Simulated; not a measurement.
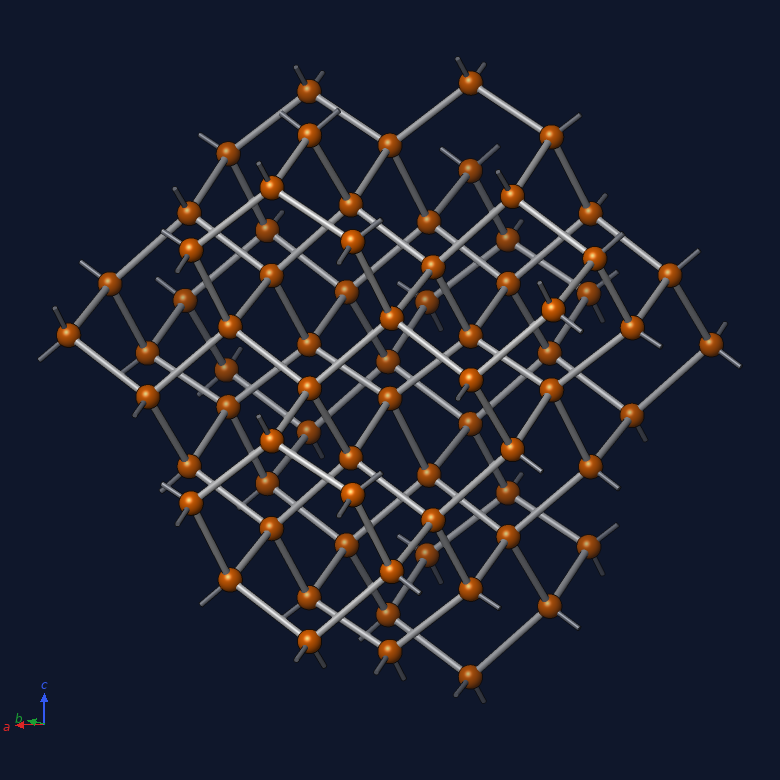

The picture shows a finite piece of the underlying net of a crystal structure, nodes on the atoms' positions. Nodes are coloured by topological kind. Edges to nodes outside the piece are drawn as stubs.

### What net is this?

A uninodal 4-connected, three-periodic net. It is the dia net, known from diamond, zinc blende and cristobalite.

### Give point symbol and coordination sequence.

6^6, sequence 4, 12, 24, 42, 64, 92.

Origin of the net. The compound is Sn₅Ge (space group Imm2, No. 44), taken as the end point of a relaxation with the program, DFT PBE, scalar-relativistic, plane waves, PAW. Bonds are taken as Ge–Sn below 3.1 Å and Sn–Sn below 3.2 Å; no other contact counts. Atoms with one bond or none are removed and atoms with two bonds are replaced by edges, until no such atom is left. Sn and Ge are 4-connected nodes.

Timing: the PBE cell relaxation behind this (6 atoms in its input) took 4 min of wall time on one thread of Intel Xeon 6975P-C (Granite Rapids), with a peak memory of 0.97 GiB. The host was shared, and the program was a development build.
